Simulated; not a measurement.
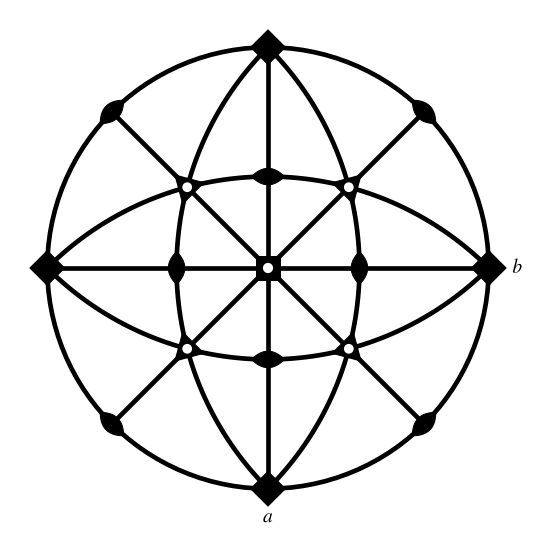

Stereographic projection: heavy lines are mirror planes (a heavy rim: a mirror in the plane of the page); lens, triangle, square and hexagon are 2-, 3-, 4- and 6-fold axes, a lens in an open square is −4, a triangle in an open hexagon −6; thin dashed diameters join the ends of axes that lie in the page; a small open circle marks inversion. The c axis points at the viewer. Computed from the symmetry operations of a computed or model structure of composition ZrO2.

Identify the point group and its elements.

m-3m (Oh), order 48, cubic system: three fourfold axes, four threefold axes, six twofold axes, nine mirror planes, an inversion centre.

Can such a crystal be piezoelectric, pyroelectric or chiral?

It is centrosymmetric, so neither piezoelectric nor pyroelectric; it is not chiral.

Cost: the calculation behind this (3 atoms in its input) took 9 s (wall time) on one NVIDIA H100 GPU, with 2 threads of AMD EPYC 7R13 (Zen 3). The host was shared, and the program was a development build.
